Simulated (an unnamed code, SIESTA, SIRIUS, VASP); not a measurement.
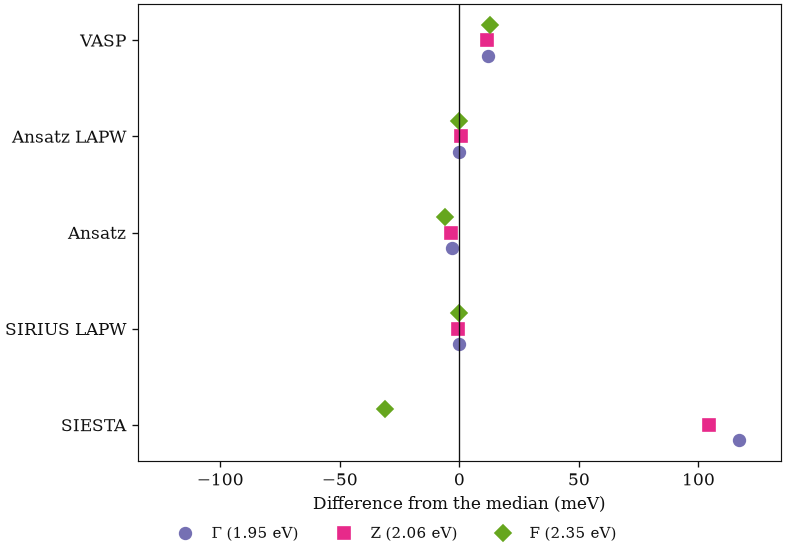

Lowest conduction level at each named k point, counted from the valence-band top at Z, for WS2, space group P1, 3 atoms in the cell, atoms moved at random, drawn with an rms of 0.05 Å; a = 6.43 Å, b = 6.43 Å, c = 6.43 Å, α = 28.44°, β = 28.44°, γ = 28.44°. Five runs by four programs used PBEsol (no spin polarisation, no spin-orbit coupling) on the same cell and 10×10×10 k mesh. The plot shows each result less the median of the plane-wave and all-electron runs, which the legend gives. In reduced coordinates of the cell that was run, Z is (0.5, 0.5, 0.5) and F is (0.5, 0.5, 0). The cell is at −4 GPa in the unnamed code. The smallest gap over all k points computed is less than these values: 0.93 eV in the unnamed code, from the valence top at Z to the conduction bottom at (0.2, 0, −0.2) in reduced coordinates.

Q: How well do the programs agree?

A: The plane-wave and all-electron programs (unnamed code, SIRIUS LAPW, VASP and unnamed-code LAPW) agree within 19 meV at these points. SIESTA departs by up to +117 meV (at Γ).

```csv
program,kind,valence electrons,Γ (eV),Z (eV),F (eV)
SIESTA,local basis,26,2.068,2.163,2.317
SIRIUS LAPW,all-electron,–,1.951,2.058,2.348
unnamed code,plane waves,26,1.948,2.055,2.342
unnamed-code LAPW,all-electron,–,1.951,2.059,2.348
VASP,plane waves,26,1.963,2.070,2.361
```

Settings. PseudoDojo 0.4 standard (PBEsol files), Fermi-Dirac smearing of 0.05 eV (SIESTA 5.4.2). all-electron FP-LAPW, Fermi-Dirac smearing of 0.05 eV (SIRIUS 7.12.0). Unnamed-code PAW, 420 eV cutoff, Fermi-Dirac smearing of 0.05 eV (unnamed code). all-electron LAPW, Fermi-Dirac smearing of 0.05 eV (unnamed code). VASP PAW PBE potentials, release 64 (W_sv, S), 520 eV cutoff, Fermi-Dirac smearing of 0.05 eV (VASP 6.6.1).

Spin-orbit coupling is left out, which matters for W. LDA, GGA and most meta-GGA functionals understate gaps. The unnamed code and VASP: the PAW data sets were made with another functional. SIESTA: the basis of atomic orbitals isn't converged, which shifts gaps and empty levels.

Wall times with 3 atoms in the input: PBEsol single point in the unnamed code (2 runs), 35 s to 6.5 min each on 1 to 2 threads. Each time covers all that its run computed. The hosts were shared with other jobs. The unnamed code was a development build.
